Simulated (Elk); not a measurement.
The coordinates of a crystal:

```
Nd
1.0
     4.96569    0.00000    0.00000
     0.00000    4.96569    0.00000
     0.00000    0.00000    4.96569
Nd
4
Cartesian
  0.0000 0.0000 0.0000
  0.0000 2.4828 2.4828
  2.4828 0.0000 2.4828
  2.4828 2.4828 0.0000
```

**Give a crystallographic description of this input.**

The element is neodymium. Its lattice is face-centred cubic, its space group Fm-3m (No. 225). This arrangement goes by the name face-centred cubic (Cu type). The cell holds four atoms. The Nd atoms are each bonded to twelve Nd in a cuboctahedral arrangement at 3.51 Å. The bonds build a three-dimensional framework.

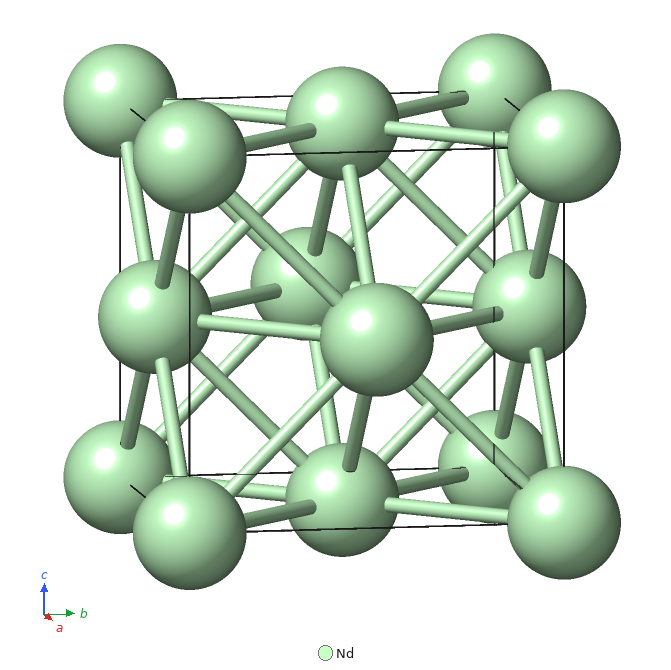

Shown here is a ball-and-stick view of the crystal, taken slightly off an axis. The frame is the conventional unit cell; atoms at its boundary are shown with their periodic copies.

The initial geometry was a structure as deposited in the Crystallography Open Database. The cell was then strained or its atoms displaced on purpose. It was the input of a calculation with Elk.

Timing: the Elk run behind this took 98 s (wall time) on one thread (processor not recorded).
